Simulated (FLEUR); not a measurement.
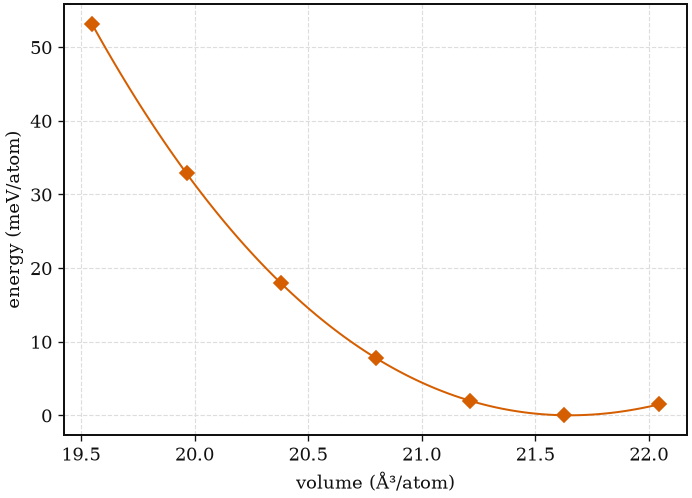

The figure shows the energy against volume for BaO, space group Fm-3m (No. 225).

Cell as given: a = 3.889 Å, b = 3.889 Å, c = 3.889 Å, α = 60.00°, β = 60.00°, γ = 60.00°; 2 atoms.

Method: all-electron LAPW DFT, no spin polarisation; energies at scaled volumes of the given cell, shape and fractions fixed, counted from the fit's minimum, third-order Birch-Murnaghan fit (FLEUR MaX-R8.1 (later development tree)). Level: PBE.

```json
{"setting": "k mesh", "value": "8×8×8"}
{"setting": "occupations", "value": "Fermi–Dirac"}
{"setting": "smearing width", "value": "0.05 eV"}
{"setting": "potentials", "value": "all electron"}
{"setting": "program settings", "value": "basis FLAPW, kmax 4.1 1/bohr"}
```

Question: Give the fitted equation-of-state parameters.

Answer: A third-order Birch–Murnaghan fit gives V0 = 21.65 Å³/atom, B0 = 68.8 GPa and B′ = 4.7.
